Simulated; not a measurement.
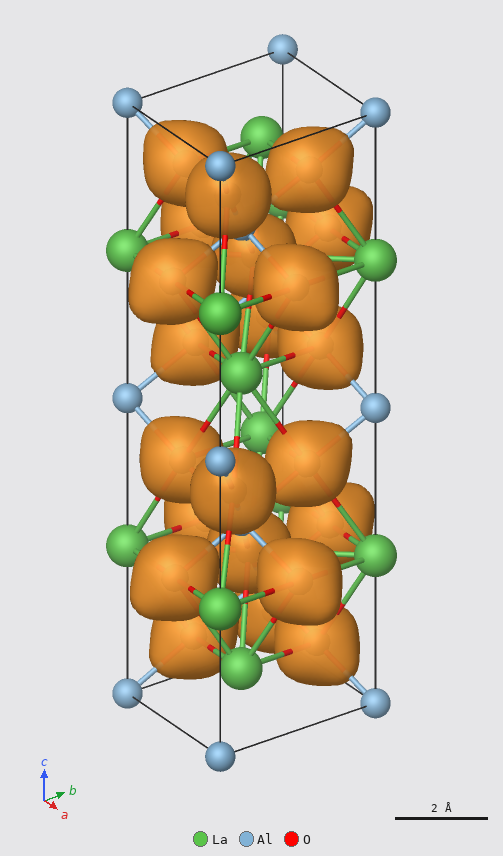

The picture shows: LaAlO3. Isosurface of the electron localisation function at 0.6 (orange), seen slightly off an axis. Only the valence region is drawn (cores and ρ < 0.01 e/Å³ removed). Sticks mark near contacts.

Space group R-3c; computed pressure about −9 GPa in this cell.

Level of theory: the program Kohn-Sham DFT of a periodic cell, PBE, built-in PAW.

Core electrons are frozen (PAW), and the valence fields are smoothed inside the atomic spheres.

```
CELL_PARAMETERS angstrom
5.49205 0.00000 0.00000
-2.74603 4.75626 0.00000
0.00000 0.00000 13.44941
ATOMIC_POSITIONS crystal
La 0.66667 0.33333 0.08333
La 0.33333 0.66667 0.41667
La 0.00000 0.00000 0.75000
La 0.00000 0.00000 0.25000
La 0.66667 0.33333 0.58333
La 0.33333 0.66667 0.91667
Al 0.33333 0.66667 0.16667
Al 0.00000 0.00000 0.50000
Al 0.66667 0.33333 0.83333
Al 0.00000 0.00000 0.00000
Al 0.66667 0.33333 0.33333
Al 0.33333 0.66667 0.66667
O 0.17827 0.84493 0.08333
O 0.84493 0.17827 0.41667
O 0.51160 0.51160 0.75000
O 0.66667 0.82173 0.08333
O 0.33333 0.15507 0.41667
O 0.00000 0.48840 0.75000
O 0.15507 0.33333 0.08333
O 0.82173 0.66667 0.41667
O 0.48840 0.00000 0.75000
O 0.48840 0.48840 0.25000
O 0.15507 0.82173 0.58333
O 0.82173 0.15507 0.91667
O 0.00000 0.51160 0.25000
O 0.66667 0.84493 0.58333
O 0.33333 0.17827 0.91667
O 0.51160 0.00000 0.25000
O 0.17827 0.33333 0.58333
O 0.84493 0.66667 0.91667
```

Describe the localisation domains.

The ELF exceeds this value in 18 regions on O in which the atom's valence shell and bonds are merged, counted in one cell of 30 atoms. Regions shared between cells count once.

Values along the shortest contacts:
Al–O (1.94 Å): the ELF peaks at about 0.85 in the valence shell of O, 0.7 Å from its nucleus, and is about 0.75 at the midpoint. La–O (2.68 Å): the ELF is about 0.15 at the midpoint; an ionic contact with no shared pair.

Metal or insulator at this level of theory?

It is gapped, with a Kohn–Sham gap of 3.5 eV on the k-point mesh (the band edges may lie off the mesh, which would make the gap smaller).

Cost: the PBE single point behind this (10 atoms in its input) needed 3.2 s (wall time) on 4 threads of Arm Neoverse V1, with a peak memory of 0.54 GiB. Command: `dft run input.yaml --threads 4 --pin off --max-ram 10240MiB --backend cpu --events-out ev --progress --plain --runs-dir out`. The host was shared with other jobs. The program was a development build.
